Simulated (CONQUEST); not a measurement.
## KCl: density-of-states run

System: KCl (Pm-3m, 2 atoms in the cell).
Method: Kohn-Sham DFT of a periodic cell, PW91, PseudoDojo NC PBE, no spin polarisation (CONQUEST 1.3).

The structure derives from a Materials Project entry. The geometry was changed: volume scaled by 0.92.

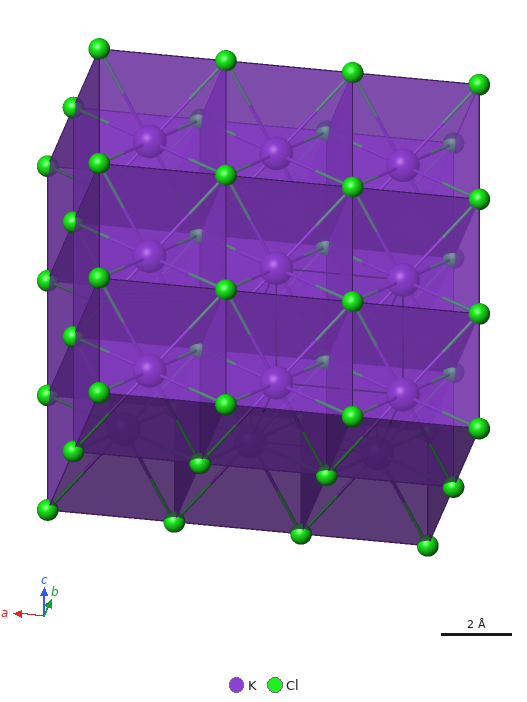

Figure 1. The structure as given in the input (polyhedral view of the cell of the calculation, repeated 2 × 1 × 2, seen at an oblique angle; polyhedra are completed across the faces of the cell).

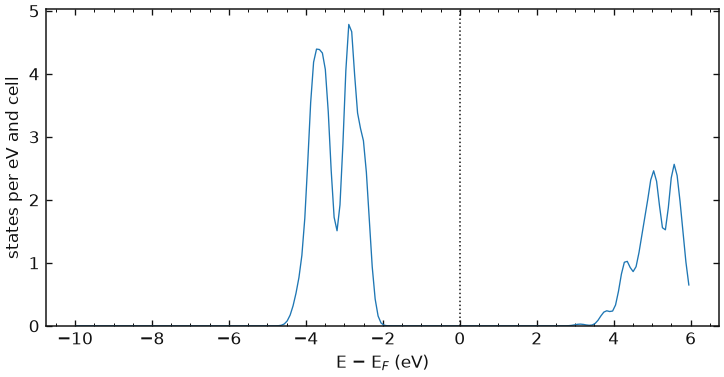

Figure 2. Density of states from the levels on the mesh of the run, whose fine structure reflects that mesh, with energies from the Fermi level of the run. At the top of the window the curve may fall because the computed bands end.

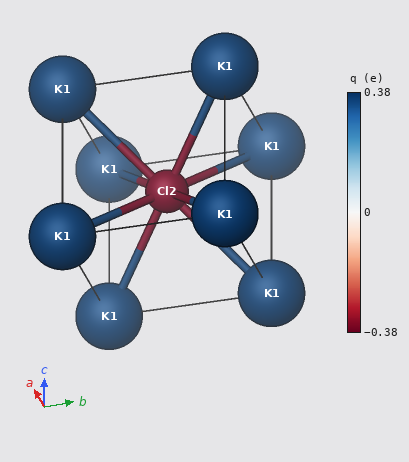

Figure 3. Mulliken charges, as the colour of each atom (ball-and-stick view of the cell of the calculation, seen at an oblique angle; atoms are numbered from 1 in the order of the input). By element: K +0.36 and Cl −0.36 e.

The input that produced these results follows, with the program's output.

Input:
```
IO.Title KCl
IO.Coordinates coords.dat
IO.FractionalAtomicCoords T
IO.Iprint 2
IO.Iprint_init 1
General.NumberOfSpecies 2
General.PseudopotentialType hamann
General.FunctionalType -109134
General.DifferentFunctional T
AtomMove.TypeOfRun static
AtomMove.FullStress T
Grid.GridCutoff 60
DM.SolutionMethod diagon
Diag.MPMesh T
Diag.GammaCentred T
Diag.MPMeshX 6
Diag.MPMeshY 6
Diag.MPMeshZ 6
Diag.kT 0.00183747
minE.SCTolerance 1e-6
SC.MaxIters 100
IO.AtomChargeOutput T
General.NeutralAtom F
IO.writeDOS T
IO.write_proj_DOS T
%block ChemicalSpeciesLabel
1 39.100 K
2 35.450 Cl
%endblock
```

Run as:
```bash
Conquest, then PostProcessCQ with the Process lines added to Conquest_input
```

What the program printed:
```
Simulation cell dimensions:     7.0562 a0 x     7.0562 a0 x     7.0562 a0

      Atomic coordinates (a0)
         Atom         X         Y         Z  Species
            1    0.0000    0.0000    0.0000        1
            2    3.5281    3.5281    3.5281        2

         Monkhorst-Pack mesh:   6 x   6 x   6 gamma-centred
        This calculation includes non-local pseudopotentials,
         with a maximum core radius of     11.52907648

    Job title: KCl
    Job to be run: static calculation

    Ground state search:
      Support functions represented with PAO basis
      1:1 PAO to SF mapping
      Non-spin-polarised electrons
      Solving for the K matrix using diagonalisation
      Using Fermi-Dirac smearing

    Integration grid size:     32 x   32 x   32

    Integration grid spacing:  0.221 a0 x 0.221 a0 x 0.221 a0

    Number of species:  2
    --------------------------------------------------------
    |   #  mass (au)  Charge (e)  SF Rad (a0)  NSF  Label  |
    --------------------------------------------------------
    |   1     39.100       9.000       11.907   13  K      |
    |   2     35.450       7.000        5.954    9  Cl     |
    --------------------------------------------------------
          SCF tolerance:                 0.00000100
          SCF iterations:               100

    LibXC version:  6. 2. 2
    Using the GGA functional Perdew & Wang 91
    Using the GGA functional Perdew & Wang 91

           radial cut-off to be used is taken to be max PAO cut-off radius for this species:   11.529076

           greatest ang. mom. for making density from PAOs:  2

           radial cut-off to be used is taken to be max PAO cut-off radius for this species:    5.590663

           greatest ang. mom. for making density from PAOs:  2
    Minimum blocs/proc is      512. Maximum blocs/proc is      512

         edge lengths of orthorhombic supercell:    7.056160    7.056160    7.056160 a.u.

         set_ewald: cartesian components of real-cell primitive translations vectors:

         vector no:  1:    7.056160    0.000000    0.000000
         vector no:  2:    0.000000    7.056160    0.000000
         vector no:  3:    0.000000    0.000000    7.056160

         volume of real-space cell:         351.321948

         const_zeta_0:  0.142859067326E+01 const_zeta_1:  0.285718134653E+01
         const_phi_0:  0.508224532534E+01 const_phi_1:  0.504803367230E+01
         total charge:  0.160000000000E+02 mean-square charge:  0.650000000000E+02
         mean number density:  0.569278410737E-02 mean interparticle distance:  0.347425927481E+01

         cartesian components of reciprocal-space primitive vectors:

         basis vector no:  1:    0.890454    0.000000    0.000000
         basis vector no:  2:    0.000000    0.890454    0.000000
         basis vector no:  3:    0.000000    0.000000    0.890454

         radius of sphere inscribed in real-space cell:    3.528080

         no. of atoms in cell:    2

         lower bound on inter-particle separation:    3.528080

         run_mode:  0
 Ewald gamma:  0.800368028610E-01
 Ewald real_space cutoff distance:  0.179619700309E+02
 Ewald recip-space cutoff wavevector:  0.285644509801E+01

         set_ewald: Ewald Gaussian self-energy: -0.207497697528E+02 Ewald net-charge energy: -0.143009480366E+02

         integer limits for recip-space covering set:    3    3    3

         nos of partitions in cell edges:    2    2    2

         partition cell vectors:

         partition cell vector no:    1       3.528080    0.000000    0.000000
         partition cell vector no:    2       0.000000    3.528080    0.000000
         partition cell vector no:    3       0.000000    0.000000    3.528080

         diameter of sphere circumscribed round partition cell:    6.110814

        +++ ng_cover:      2744
        +++ ncoverx, y, z:      14      14      14
        +++ nspanlx, y, z:       6       6       6
        +++ nx_origin, y, z:       1       1       1
    set_atom_dens: In set_atomic_density, electrons :      16.000000000000
 matrix_size & matrix_size_padH =           22          22

         ++++++ Ewald real-space energy:  0.146345416207E+01

         Ewald total energy: -0.332966228580E+02
    new_SC_potl: Starting.  Tolerance:  0.10000E-05

    PulayMixSC: Starting Pulay mixing, A_up =  0.500 A_dn =  0.500
    PulayMixSC: Spin non-polarised calculation.
          Harris-Foulkes Energy            :       -46.647368793870136 Ha
          (TS=0 as O(N) or entropic contribution is negligible)
          DFT Total Energy                 :       -46.630699901877023 Ha
          Total number of electrons        :        15.999999999999805
    PulayMixSC: Pulay iteration     1 residual:              0.26245E-02
          Harris-Foulkes Energy            :       -46.638272203619032 Ha
          (TS=0 as O(N) or entropic contribution is negligible)
          DFT Total Energy                 :       -46.638203758148400 Ha
          Total number of electrons        :        15.999994888200154
    PulayMixSC: Pulay iteration     2 residual:              0.63818E-03
          Harris-Foulkes Energy            :       -46.638240599761716 Ha
          (TS=0 as O(N) or entropic contribution is negligible)
          DFT Total Energy                 :       -46.638257744803525 Ha
          Total number of electrons        :        15.999989732943391
    PulayMixSC: Pulay iteration     3 residual:              0.34318E-03
          Harris-Foulkes Energy            :       -46.638262016515291 Ha
          (TS=0 as O(N) or entropic contribution is negligible)
          DFT Total Energy                 :       -46.638261385616595 Ha
          Total number of electrons        :        15.999984754731109
    PulayMixSC: Pulay iteration     4 residual:              0.30384E-04
          Harris-Foulkes Energy            :       -46.638261623391436 Ha
          (TS=0 as O(N) or entropic contribution is negligible)
          DFT Total Energy                 :       -46.638261536628768 Ha
          Total number of electrons        :        15.999984828232078
    PulayMixSC: Pulay iteration     5 residual:              0.67229E-05
          Harris-Foulkes Energy            :       -46.638261582113060 Ha
          (TS=0 as O(N) or entropic contribution is negligible)
          DFT Total Energy                 :       -46.638261573267222 Ha
          Total number of electrons        :        15.999984809040908
    PulayMixSC: Pulay iteration     6 residual:              0.22999E-05
          Harris-Foulkes Energy            :       -46.638261577557323 Ha
          (TS=0 as O(N) or entropic contribution is negligible)
          DFT Total Energy                 :       -46.638261577551916 Ha
          Total number of electrons        :        15.999984814161435
    PulayMixSC: Pulay iteration     7 residual:              0.60222E-07
    PulayMixSC: Reached SCF tolerance of  0.60222E-07 after      7 iterations
      | Number of electrons      =        15.999985
      |* band energy as 2Tr[K.H] =       -18.644036440887604 Ha
      |  ion-ion energy          =       -33.296622858022076 Ha
      |  Ha correction           =        -8.310474460309360 Ha
      |  XC correction           =        -1.041725914021687 Ha
      |* Harris-Foulkes energy   =       -46.638261577557323 Ha
      |* DFT total energy        =       -46.638261577551916 Ha
      |  estimated accuracy      =        -0.000000000005407 Ha
    get_E_and_F: Change in energy during last step of electronic optimisation:  0.45557E-08

    BIBLIOGRAPHY: Please consider citing the following references in the conquest.bib file

    CONQUEST:         Bowler2002pt, Miyazaki2004, Nakata2020
    Basis:            Bowler2019
    DM:               Bowler:2006xr
    Pseudopotentials: Hamann2013, Bowler2019
    XC references from LibXC:
      J. P. Perdew. In P. Ziesche and H. Eschrig, editors, Proceedings of the 75. WE-Heraeus-Seminar and 21st Annual Internati
      J. P. Perdew, J. A. Chevary, S. H. Vosko, K. A. Jackson, M. R. Pederson, D. J. Singh, and C. Fiolhais.,  Phys. Rev. B 46
      J. P. Perdew. In P. Ziesche and H. Eschrig, editors, Proceedings of the 75. WE-Heraeus-Seminar and 21st Annual Internati
      J. P. Perdew, J. A. Chevary, S. H. Vosko, K. A. Jackson, M. R. Pederson, D. J. Singh, and C. Fiolhais.,  Phys. Rev. B 46

    Warnings written to file Conquest_warnings; please check
```

File coords.dat:
```
    7.0561601181     0.0000000000     0.0000000000
    0.0000000000     7.0561601181     0.0000000000
    0.0000000000     0.0000000000     7.0561601181
2
  0.0000000000   0.0000000000   0.0000000000 1 T T T
  0.5000000000   0.5000000000   0.5000000000 2 T T T
```

File PostProcessCQ.log:
```
CONQUEST charge density conversion and STM image simulation

D. R. Bowler (UCL) and A. Nakata (NIMS)

  Creating projected density of states (pDOS); also generating DOS

  Calculating density of states (DOS)
    Reading k-points from eigenvalues file, not setting from input file
    Fermi level:     -0.72017 Ha   (=   -19.597 eV)
  Reading bands between   -0.100E+13Ha and    0.100E+13Ha
  Bands     1 to    22 were written out by CONQUEST
  DOS lower limit set by user:     -1.17020 Ha
  DOS upper limit set by user:     -0.37020 Ha
  Sigma set by user:     0.005000 Ha
  Dividing DOS into   301 bins of width     0.002800 Ha
 iDOS_low is    4.9999999990000061
  DOS between      -1.190 Ha and Ef integrates to        6.000 electrons
  DOS between      -1.190 Ha and      -0.350 Ha integrates to       18.056 electrons

  Calculating projected density of states (DOS)
    Resolving in l
    Producing pDOS for all atoms in cell
  Opening block file: hilbert_make_blk.dat
  Original run on        1 processors
  Results of integrating pDOS between      -1.190 and      -0.350 Ha (electrons per atom).
       Atom       Total        l=0        l=1        l=2
          1       0.587      0.159      0.153      0.276
          2       5.413      0.005      5.398      0.010
  Integrated pDOS:       6.000 electrons
```

Key numbers:

- outcome: converged
- space group (tolerance 0.01 Å): Pm-3m (221)
- electrons treated: 16
- free energy: −1269.0917 eV
- Fermi energy of the self-consistent step: −19.597 eV
- gap on the k-point mesh: 5.43 eV
- hardware: 1 thread of Intel Xeon (Sapphire Rapids), 16 GiB of memory available, shared host
- wall time: 26 s
- peak memory: 0.32 GiB

Notes:

Settings chosen away from the usual ones: General.NeutralAtom set to F. Further notes kept with the run: read_and_write: Functional in input file differs to pseudopotential but proceeding: -109134 101. Points of doubt noted for this run: potential of other functional; small atomic basis.
